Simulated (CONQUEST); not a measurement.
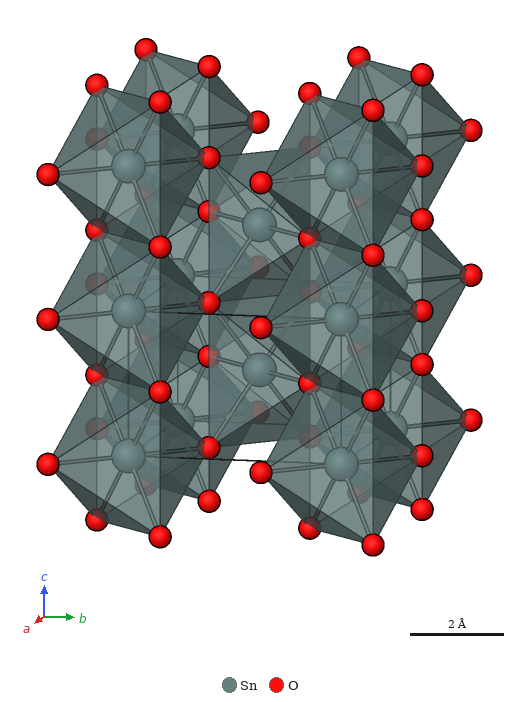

Figure 1. The structure as given in the input (polyhedral view of the cell of the calculation, set on other vectors, repeated 1 × 1 × 2, seen slightly off an axis; polyhedra are completed across the faces of the cell).

## Single-point calculation at one volume of an equation of state of SnO2

System: SnO2 (P4₂/mnm, 6 atoms in the cell).
Method: Kohn-Sham DFT of a periodic cell, PBEsol, PseudoDojo NC PBEsol, no spin polarisation (CONQUEST 1.3).

The structure derives from an entry of the Crystallography Open Database. It belongs to a series of runs on one base structure; here: volume scaled by 0.98.

**Input**
```
IO.Title SnO2
IO.Coordinates coords.dat
IO.FractionalAtomicCoords T
IO.Iprint 2
IO.Iprint_init 1
General.NumberOfSpecies 2
General.PseudopotentialType hamann
AtomMove.TypeOfRun static
AtomMove.FullStress T
Grid.PointsAlongX 36
Grid.PointsAlongY 60
Grid.PointsAlongZ 60
DM.SolutionMethod diagon
Diag.MPMesh T
Diag.GammaCentred T
Diag.MPMeshX 8
Diag.MPMeshY 6
Diag.MPMeshZ 6
Diag.kT 0.00183747
minE.SCTolerance 1e-6
SC.MaxIters 100
IO.AtomChargeOutput T
%block ChemicalSpeciesLabel
1 118.710 Sn
2 16.000 O
%endblock
```

Run on 1 thread of Intel Xeon (Granite Rapids), 16 GiB of memory available, shared host.

Command:
```bash
Conquest
```

**What the program printed**
```
Simulation cell dimensions:     5.9812 a0 x     8.8934 a0 x     8.8934 a0

      Atomic coordinates (a0)
         Atom         X         Y         Z  Species
            1    2.9906    4.4467    4.4467        1
            2    0.0000    0.0000    0.0000        1
            3    2.9906    1.7155    1.7155        2
            4    0.0000    6.1623    2.7312        2
            5    2.9906    7.1779    7.1779        2
            6    0.0000    2.7312    6.1623        2

         Monkhorst-Pack mesh:   8 x   6 x   6 gamma-centred
        This calculation includes non-local pseudopotentials,
         with a maximum core radius of      7.49378415

    Job title: SnO2
    Job to be run: static calculation

    Ground state search:
      Support functions represented with PAO basis
      1:1 PAO to SF mapping
      Non-spin-polarised electrons
      Solving for the K matrix using diagonalisation
      Using Fermi-Dirac smearing

    Integration grid size:     36 x   60 x   60

    Integration grid spacing:  0.166 a0 x 0.148 a0 x 0.148 a0

    Number of species:  2
    --------------------------------------------------------
    |   #  mass (au)  Charge (e)  SF Rad (a0)  NSF  Label  |
    --------------------------------------------------------
    |   1    118.710      14.000        7.809   18  Sn     |
    |   2     16.000       6.000        5.150   13  O      |
    --------------------------------------------------------
          SCF tolerance:                 0.00000100
          SCF iterations:               100

    LibXC version:  6. 2. 2
    Using the GGA functional Perdew, Burke & Ernzerhof SOL
    Using the GGA functional Perdew, Burke & Ernzerhof SOL

           radial cut-off to be used is taken to be max PAO cut-off radius for this species:    7.493784

           greatest ang. mom. for making density from PAOs:  2

           radial cut-off to be used is taken to be max PAO cut-off radius for this species:    4.856058

           greatest ang. mom. for making density from PAOs:  2
    Minimum blocs/proc is     2025. Maximum blocs/proc is     2025
    set_atom_dens: In set_atomic_density, electrons :      52.000000000000
 matrix_size & matrix_size_padH =           88          88

    Screened ion int: energy:    -170.086575870007 Ha

    new_SC_potl: Starting.  Tolerance:  0.10000E-05

    PulayMixSC: Starting Pulay mixing, A_up =  0.500 A_dn =  0.500
    PulayMixSC: Spin non-polarised calculation.
          Harris-Foulkes Energy            :      -223.356700521211025 Ha
          (TS=0 as O(N) or entropic contribution is negligible)
          DFT Total Energy                 :      -222.854961663250009 Ha
          Total number of electrons        :        51.999999999999574
    PulayMixSC: Pulay iteration     1 residual:              0.67020E-02
          Harris-Foulkes Energy            :      -223.183946224912063 Ha
          GroundState Energy (E-(1/2)TS)   :      -223.183946260533048 Ha
          Free Energy (E-TS)               :      -223.183946296154033 Ha
          DFT Total Energy                 :      -223.115727937648160 Ha
          Total number of electrons        :        52.000014793736028
    PulayMixSC: Pulay iteration     2 residual:              0.34915E-02
          Harris-Foulkes Energy            :      -223.158717077990360 Ha
          GroundState Energy (E-(1/2)TS)   :      -223.158717093980925 Ha
          Free Energy (E-TS)               :      -223.158717109971491 Ha
          DFT Total Energy                 :      -223.156987789677828 Ha
          Total number of electrons        :        52.000021538168859
    PulayMixSC: Pulay iteration     3 residual:              0.10065E-02
          Harris-Foulkes Energy            :      -223.157341829608072 Ha
          GroundState Energy (E-(1/2)TS)   :      -223.157341839846708 Ha
          Free Energy (E-TS)               :      -223.157341850085317 Ha
          DFT Total Energy                 :      -223.157278123204918 Ha
          Total number of electrons        :        52.000036679445223
    PulayMixSC: Pulay iteration     4 residual:              0.62528E-04
          Harris-Foulkes Energy            :      -223.157298465240785 Ha
          GroundState Energy (E-(1/2)TS)   :      -223.157298475097008 Ha
          Free Energy (E-TS)               :      -223.157298484953259 Ha
          DFT Total Energy                 :      -223.157295980734602 Ha
          Total number of electrons        :        52.000034006096087
    PulayMixSC: Pulay iteration     5 residual:              0.20458E-04
          Harris-Foulkes Energy            :      -223.157297844730408 Ha
          GroundState Energy (E-(1/2)TS)   :      -223.157297854715694 Ha
          Free Energy (E-TS)               :      -223.157297864700951 Ha
          DFT Total Energy                 :      -223.157297342608047 Ha
          Total number of electrons        :        52.000033683339346
    PulayMixSC: Pulay iteration     6 residual:              0.74083E-05
          Harris-Foulkes Energy            :      -223.157297592759136 Ha
          GroundState Energy (E-(1/2)TS)   :      -223.157297602697980 Ha
          Free Energy (E-TS)               :      -223.157297612636853 Ha
          DFT Total Energy                 :      -223.157297592347589 Ha
          Total number of electrons        :        52.000033400805663
    PulayMixSC: Pulay iteration     7 residual:              0.43740E-06
    PulayMixSC: Reached SCF tolerance of  0.43740E-06 after      7 iterations
      | Number of electrons      =        52.000033
      |* band energy as 2Tr[K.H] =       -36.382787559475368 Ha
      |  screened ion-ion energy =      -170.086575870006669 Ha
      |  Ha correction           =        -0.301680229233872 Ha
      |  XC correction           =       -16.386241829026350 Ha
      | GS Energy as E-(1/2)TS   =      -223.157297602697980 Ha
      | Free Energy as E-TS      =      -223.157297612636853 Ha
      |* Harris-Foulkes energy   =      -223.157297592759136 Ha
      |* DFT total energy        =      -223.157297592347589 Ha
      |  estimated accuracy      =        -0.000000000411546 Ha

    force: Forces on atoms (Ha/a0)
    force:  Atom   X              Y              Z
    force:     1  -0.0000000000  -0.0000000000  -0.0000000000
    force:     2  -0.0000000000  -0.0000000000   0.0000000000
    force:     3  -0.0000000000   0.0041210046   0.0041210046
    force:     4   0.0000000000   0.0041210046  -0.0041210046
    force:     5  -0.0000000000  -0.0041210046  -0.0041210046
    force:     6  -0.0000000000  -0.0041210046   0.0041210046

    force: Maximum force :        0.00412100(Ha/a0) on atom         3 in y direction
    force: Force Residual:        0.00475853 Ha/a0
    force: Total stress:        -21.97781815     0.00000000     0.00000000 GPa
                             0.00000000   -14.03580018     0.00000000
                             0.00000000     0.00000000   -14.03580018
    force: Average pressure:     16.68313950 GPa

    force: Finished force
    get_E_and_F: Change in energy during last step of electronic optimisation:  0.25197E-06

    BIBLIOGRAPHY: Please consider citing the following references in the conquest.bib file

    CONQUEST:         Bowler2002pt, Miyazaki2004, Nakata2020
    Basis:            Bowler2019
    DM:               Bowler:2006xr
    Pseudopotentials: Hamann2013, Bowler2019
    XC references from LibXC:
```

**File coords.dat**
```
    5.9811975731     0.0000000000     0.0000000000
    0.0000000000     8.8934298136     0.0000000000
    0.0000000000     0.0000000000     8.8934298136
6
  0.5000000000   0.5000000000   0.5000000000 1 T T T
  0.0000000000   0.0000000000   0.0000000000 1 T T T
  0.5000000000   0.1929000000   0.1929000000 2 T T T
  0.0000000000   0.6929000000   0.3071000000 2 T T T
  0.5000000000   0.8071000000   0.8071000000 2 T T T
  0.0000000000   0.3071000000   0.6929000000 2 T T T
```

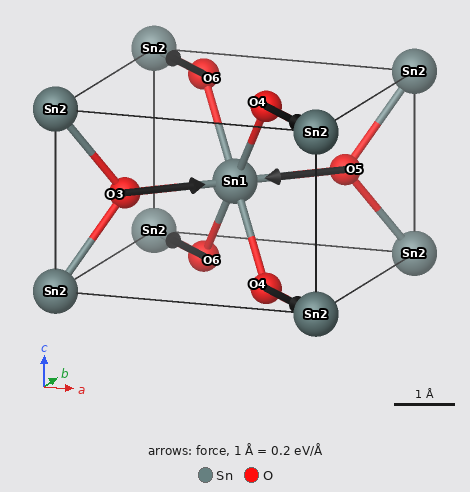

Figure 2. Forces on the atoms as black arrows (ball-and-stick view of the cell of the calculation, set on other vectors, seen slightly off an axis; atoms are numbered from 1 in the order of the input). The largest act on all 4 O atoms (0.30 eV/Å). The geometry is not a stationary point of this energy.

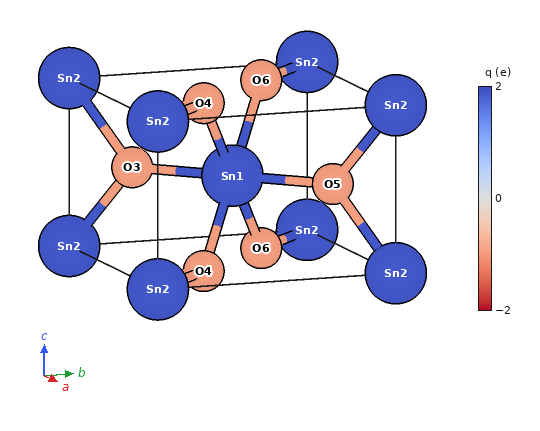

Figure 3. Mulliken charges, as the colour of each atom (ball-and-stick view of the cell of the calculation, set on other vectors, seen slightly off an axis; atoms are numbered from 1 in the order of the input). By element: Sn +1.88 and O −0.94 e.

**Key numbers**

- outcome: converged
- space group (tolerance 0.01 Å): P4₂/mnm (136)
- electrons treated: 52
- free energy: −6072.4194 eV
- Fermi energy: −6.564 eV
- gap on the k-point mesh: 1.17 eV
- pressure: 16.68 GPa
- largest force (length of the vector): 0.300 eV/Å
- wall time: 1.8 min
- peak memory: 1.1 GiB

**Remarks**

The cell is under a pressure of 16.7 GPa at this level, so it is not at its volume of zero pressure.
